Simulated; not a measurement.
Consider MgRh.

Space group Pm-3m; the calculation finds a residual pressure of about 3 GPa at this fixed cell.

```yaml
crystal:
  lattice:
    - [3.09920, 0.00000, 0.00000]
    - [0.00000, 3.09920, 0.00000]
    - [0.00000, 0.00000, 3.09920]
  atoms:
    - { symbol: Mg, position: [0.00000, 0.00000, 0.00000] }
    - { symbol: Rh, position: [0.50000, 0.50000, 0.50000] }
```

Method: DFT PBE, scalar-relativistic, plane waves, PAW.

> Which states lie at the band edges, or at the Fermi level if it is a metal?

The calculation finds no gap at the Fermi level.
The states at the Fermi level: Rh 4d (80 %) and Mg 3s (10 %) by Löwdin projection on a minimal orbital set; in space Rh about 95 % and Mg little.

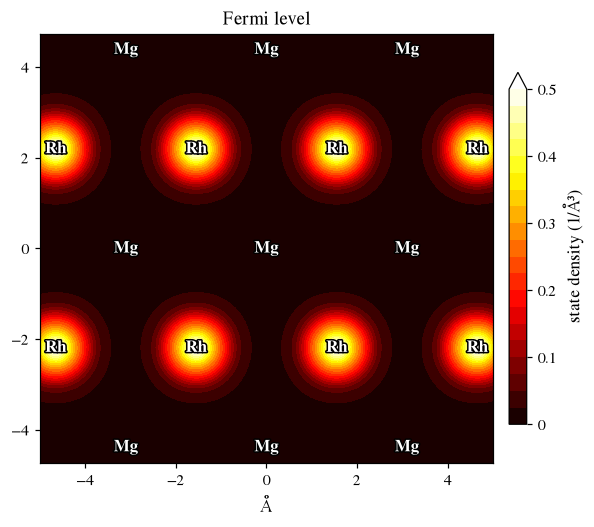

Computed densities of these states (window −0.25 to +0.25 eV about the Fermi level) on the (101) plane of the conventional cell.

In a PAW calculation such maps are meaningful between the atoms, not at the nuclei.

Of two timed runs behind this (inputs of 2 atoms), the shorter took 2.5 s of wall time and the longer 9 s, on one thread of Arm Neoverse V1. The hosts were shared with other jobs. The program was a development build.
